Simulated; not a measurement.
**A series of single points on LiF**

System: LiF (Imm2, 2 atoms in the cell).
Method: DFT PBE, scalar-relativistic, plane waves, PAW, no spin polarisation.

The 8 runs differ only in the geometry, by a shift of atoms along one path in a fixed cell. The shift s is measured from run 5: Li1 moves along the Cartesian direction (0.00, −0.71, −0.71). The structure derives from an entry of the Crystallography Open Database.

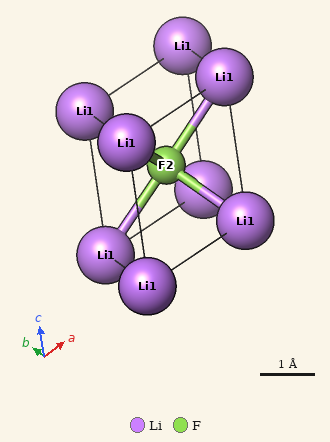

Figure 1. The structure of run 5 (ball-and-stick view of the cell of the calculation, seen slightly off an axis; atoms are numbered from 1 in the order of the input). An atom can appear more than once, as a periodic image.

### Input of run 5
```yaml
crystal:
  lattice:
    - [0.0, 2.014, 2.014]
    - [2.014, 0.0, 2.014]
    - [2.014, 2.014, 0.0]
  atoms:
    - { symbol: Li, position: [-0.0131660895, 0.0, 0.0] }
    - { symbol: F, position: [0.5, 0.5, 0.5] }
basis:
  ecutwfc: 420
kpoints:
  mp_grid: { grid: [10, 10, 10] }
hamiltonian:
  xc: pbe
scf:
  occupations: { method: gaussian, width: 0.05 }
output:
  forces: true
  stress: true
  eigenvalues: true
```

Command:
```bash
dft run input.yaml --threads 1 --pin off --max-ram 2560MiB --backend cpu --events-out ev --progress --plain --runs-dir out
```

Run 3 differs from it as follows:
```diff
-    - { symbol: Li, position: [-0.0131660895, 0.0, 0.0] }
+    - { symbol: Li, position: [-0.0043886965, 0.0, 0.0] }
```

### Results, with one run withheld

```csv
run,shift s of Li1 (Å),"free energy per atom, from the lowest run given (meV)",pressure (GPa),gap on the mesh (eV),force along the path (eV/Å)
1,−0.1375,3.76,2.52,9.07,0.162
2,−0.0875,0.74,2.22,9.09,0.080
3,−0.0250,?,?,?,?
4,−0.0125,0.00,2.15,9.09,−0.040
5,0.0000,0.31,2.18,9.09,−0.060
6,0.0250,1.31,2.28,9.08,−0.100
7,0.0375,1.99,2.34,9.08,−0.120
8,0.0500,2.81,2.43,9.08,−0.141
```

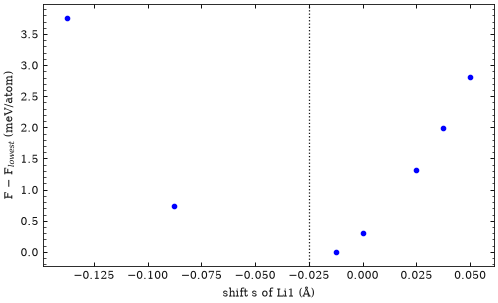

Figure 2. Free energy per atom of the runs given; the dotted line marks run 3.

Fit the runs given and predict run 3.

A cubic polynomial in the coordinate, fitted to the 7 runs given, misses them by at most 0.01 meV per atom. With x = s + 0.0179, it reads F = −0.10035 + 15.801 x + 399.18 x² − 23.199 x³ (meV per atom). At run 3 it gives −0.19 meV per atom, and the run itself gives −0.19. The slope of the fit gives a force −dF/ds of −0.020 eV/Å along the path (summed over the atoms that move), and the printed forces give −0.020 eV/Å. The fit has its minimum at s = −0.0377 Å.

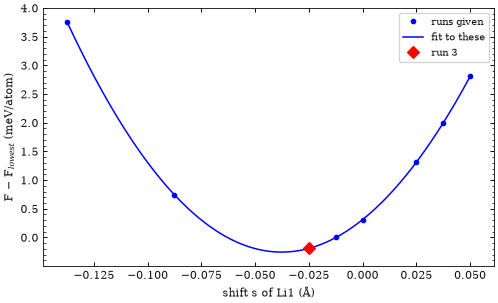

Figure 3. The fit and the withheld run.

### Output, shortened to warnings, some set-up lines, iterations and results (run 3)
```
Basis set: ecut = 420 eV, 331 PW (Γ), exchange–correlation on 40×40×40 points (8 copies of the dense FFT grid, shifted against one another)
Symmetry: 4 space group operations
k-points: 171 of 1000 (time reversal used)
Initial density: superposition of atomic densities (neutral atoms: chi_scale 0, normalization atom), corrected by the library's trained network
[...]
SCF iter   1: F=—  HF=-1016.167414 eV  |F-HF|=—  |Δ(HF+E_count)|=         —  Δρ=5.78e-4  dr2=1.41e-5  ethr=1.77e-3  ⟨swp⟩=5.3  Hψ=9504  notcnv=0
SCF iter   2: F=—  HF=-1016.167442 eV  |F-HF|=—  |Δ(HF+E_count)|=   2.81e-5  Δρ=7.76e-4  dr2=5.89e-5  ethr=1.41e-7  ⟨swp⟩=2.0  Hψ=3591  notcnv=0
SCF iter   3: F=—  HF=-1016.167441 eV  |F-HF|=—  |Δ(HF+E_count)|=   1.21e-6  Δρ=3.84e-4  dr2=1.33e-5  ethr=1.41e-7  ⟨swp⟩=2.4  Hψ=2066  notcnv=0
SCF iter   4: F=—  HF=-1016.167465 eV  |F-HF|=—  |Δ(HF+E_count)|=   2.40e-5  Δρ=2.20e-4  dr2=4.84e-6  ethr=1.33e-7  ⟨swp⟩=2.0  Hψ=2209  notcnv=0
SCF iter   5: F=—  HF=-1016.167465 eV  |F-HF|=—  |Δ(HF+E_count)|=   1.44e-7  Δρ=1.34e-4  dr2=1.92e-6  ethr=4.84e-8  ⟨swp⟩=1.0  Hψ=1539  notcnv=0
SCF iter   6: F=—  HF=-1016.167464 eV  |F-HF|=—  |Δ(HF+E_count)|=   4.21e-7  Δρ=5.41e-5  dr2=3.18e-7  ethr=1.92e-8  ⟨swp⟩=1.7  Hψ=1836  notcnv=0
SCF iter   7: F=-1016.167464 eV  HF=-1016.167464 eV  |F-HF|=7.46e-9  |Δ(HF+E_count)|=   9.36e-8  Δρ=8.92e-6  dr2=8.74e-9  ethr=1.00e-9  ⟨swp⟩=2.1  Hψ=5241  notcnv=0
SCF 1 converged in 7 iterations: F = -1016.167464 eV  dr2 = 8.74e-9
SCF converged after 7 iterations
Free energy (F): -1016.167464 eV
Harris-Foulkes:  -1016.167464 eV  (|F-HF|=7.46e-9)
Internal energy: -1016.167464 eV  (E = F + TS)
E sigma→0 (E₀):  -1016.167464 eV
Fermi energy:    5.542531 eV
--- Per-component energies (eV) ---
  E_band       = -117.692862
  E_kinetic    = 230.620446
  E_local      = -640.983138  (includes V_loc(G=0)·N_el)
  E_nonlocal   = 40.381116
  E_hartree    = 224.583011
  E_xc         = -91.834075
  E_vxc        = -117.801080  (∫ρ·V_xc dr)
  E_paw        = -221.813411  (= ΣΔE_a)
  E_vpaw       = -79.075874  (= ΣTr[D̂ρ^β])
  E_aug_tail   = 0.002216  (compensation charges beyond the density's cutoff)
  E_ewald      = -557.123630
  E_smearing   = -0.000000  (= −TS)
  E_closure    = -0.000000  (closes the sum)
  Σ components = -1016.167464   (vs F -1016.167464, Δ=0.00e0)
--- Forces (eV/Å), atoms counted from 1 ---
  atom   1  Li     0.00000000     0.01398853     0.01398853
  atom   2  F      0.00000000    -0.01398909    -0.01398909
  max |Σ_I F_I| component: 5.58e-7 eV/Å
--- Stress (GPa, compression-positive) ---
        2.119671       0.000000      -0.000000
        0.000000       2.131131      -0.001180
       -0.000000      -0.001180       2.131131
  P = ⅓ Tr σ = 2.1273 GPa (21.273 kbar)
```

Run times: 8 timed runs behind this (PBE single point; inputs of 2 atoms) needed 4 to 4.1 s of wall time each (median 4 s), on one thread of Arm Neoverse N1. The hosts were shared, and the program was a development build.
